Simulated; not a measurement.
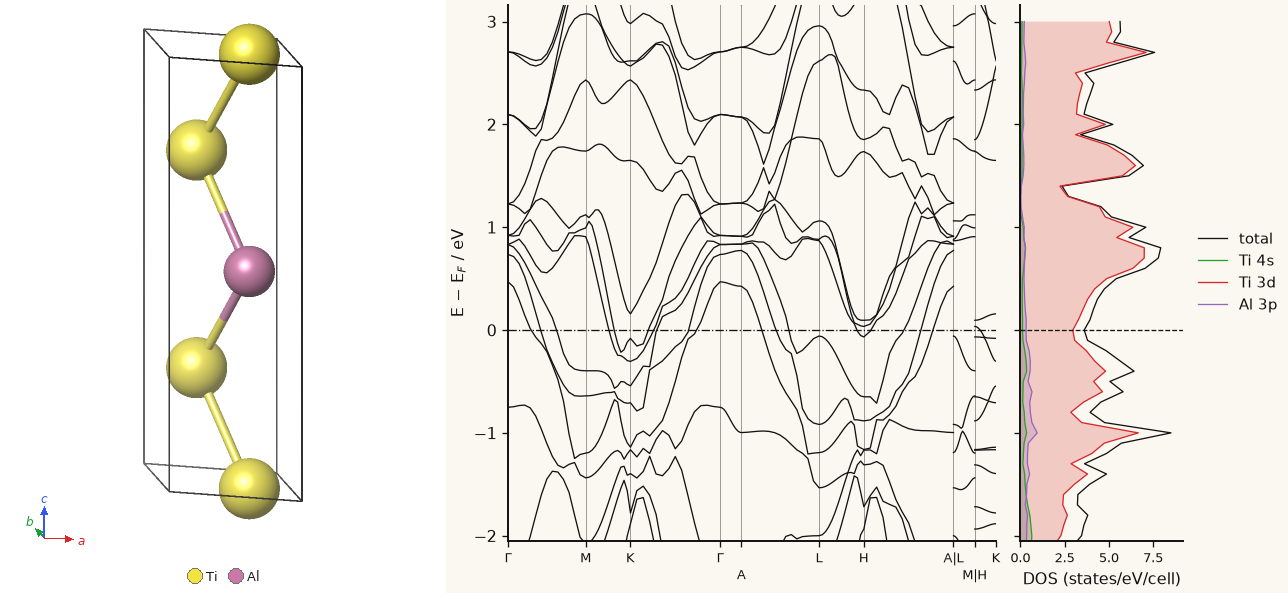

Band structure and density of states, beside the structure. Energies are counted from the Fermi level. The partial curves are projected on Löwdin-orthogonalised atomic shells.

This input was run:

```
crystal:
  lattice:
    - [2.9300104077, 0.0, 0.0]
    - [-1.4650052039, 2.5374634464, 0.0]
    - [0.0, 0.0, 9.2320621953]
  atoms:
    - { symbol: Ti, position: [0.6666666667, 0.3333333333, 0.0] }
    - { symbol: Ti, position: [0.3333333333, 0.6666666667, 0.7504624218] }
    - { symbol: Ti, position: [0.3333333333, 0.6666666667, 0.2495375782] }
    - { symbol: Al, position: [0.6666666667, 0.3333333333, 0.5] }
basis:
  ecutwfc: 420
kpoints:
  mp_grid: { grid: [18, 18, 6] }
  band_path:
    path:
      - [[0.0, 0.0, 0.0], [0.5, 0.0, 0.0], [0.33333333, 0.33333333, 0.0], [0.0, 0.0, 0.0], [0.0, 0.0, 0.5], [0.5, 0.0, 0.5], [0.33333333, 0.33333333, 0.5], [0.0, 0.0, 0.5]]
      - [[0.5, 0.0, 0.5], [0.5, 0.0, 0.0]]
      - [[0.33333333, 0.33333333, 0.5], [0.33333333, 0.33333333, 0.0]]
    npoints: 14
hamiltonian:
  xc: pbe
scf:
  occupations: { method: gaussian, width: 0.1 }
  n_extra_bands: 10
output:
  forces: true
  stress: true
  eigenvalues: true
  populations: true
  dos: { projected: true, de: 0.02, nscf_kmesh: { grid: [22, 22, 8] } }
  bader: true
  write_density: true
  write_potential: true
  elf: true
  volumetric_format: npy
```

Run as:
```bash
dft run input.yaml --threads 1 --pin off --max-ram 2560MiB --backend cpu --events-out ev --progress --plain --runs-dir out
```

Metal, semiconductor or insulator?

Answer. A metal: 5 bands cross the Fermi level along this path.

Which levels at L lie nearest to the Fermi level?

Answer. At L the nearest levels lie 0.06 eV below and 0.87 eV above the Fermi level.

What is the density of states at the Fermi level?

Answer. The density of states at the Fermi level is about 4.1 per eV and cell (mean within 0.25 eV), or 1 per atom.

What carries the states at the Fermi level?

Answer. By projected weight, the states within 0.3 eV of the Fermi level are Ti 3d (85 %).

Run time: the PBE single point behind this (4 atoms in its input) took 46 s of wall time on one thread of Intel Xeon Platinum 8559C (Emerald Rapids), with a peak memory of 0.64 GiB. The host was shared, so the time is rough. The program was a development build.
